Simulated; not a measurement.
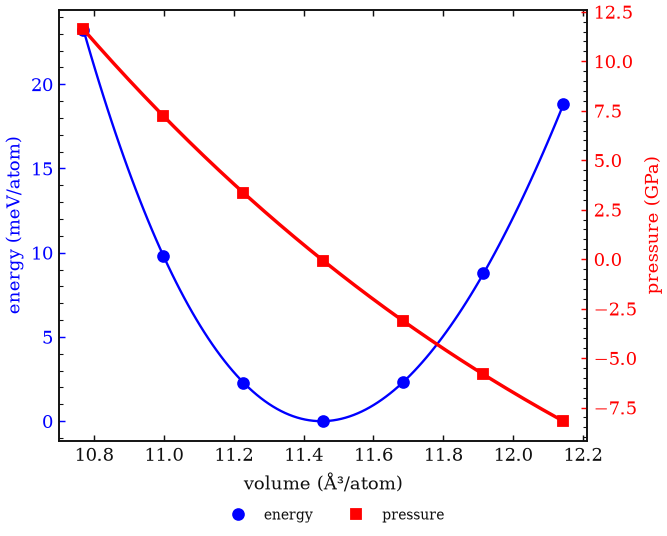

**Figure.** Energy and pressure against volume for Cu, space group P6_3/mmc (No. 194).

A third-order Birch–Murnaghan fit gives V0 = 11.45 Å³/atom, B0 = 162 GPa and B′ = 5.1. The energy is 23.24 meV/atom at volume 10.77 Å³/atom and 18.82 meV/atom at 12.14 Å³/atom; the lowest computed point is at volume 11.46 Å³/atom (0.00 meV/atom). The pressure falls from 11.62 GPa at volume 10.77 Å³/atom to −8.19 GPa at 12.14 Å³/atom, and changes sign near 11.45 Å³/atom.

How it was computed, with an electronic-structure code: plane-wave DFT, no spin polarisation; energies at scaled volumes of the given cell, shape and fractions fixed, counted from the fit's minimum, third-order Birch-Murnaghan fit. Level: r2SCAN.

k mesh 12×12×4; occupations Fermi–Dirac; smearing width 0.05 eV; potentials built-in PAW; wave cutoff 500 eV; density cutoff 2000 eV.

Structure:
```cif
data_structure
_symmetry_space_group_name_H-M 'P 1'
_symmetry_Int_Tables_number 1
_cell_length_a 2.5308
_cell_length_b 2.5308
_cell_length_c 8.2618
_cell_angle_alpha 90.000
_cell_angle_beta 90.000
_cell_angle_gamma 120.000
_cell_volume 45.83
loop_
_atom_site_label
_atom_site_type_symbol
_atom_site_fract_x
_atom_site_fract_y
_atom_site_fract_z
_atom_site_occupancy
Cu1 Cu 0.66667 0.33333 0.75000 1
Cu2 Cu 0.00000 0.00000 0.50000 1
Cu3 Cu 0.33333 0.66667 0.25000 1
Cu4 Cu 0.00000 0.00000 0.00000 1
```

Limits of the calculation: the atomic fractions, and in a volume scan the shape, are frozen while scaling, which makes layered, chain and framework solids too stiff.

Run time: a run of the r2SCAN equation of state behind this (4 atoms in its input) took 66 s (wall time) on 2 threads of Arm Neoverse V1. The host was shared, and the program was a development build.
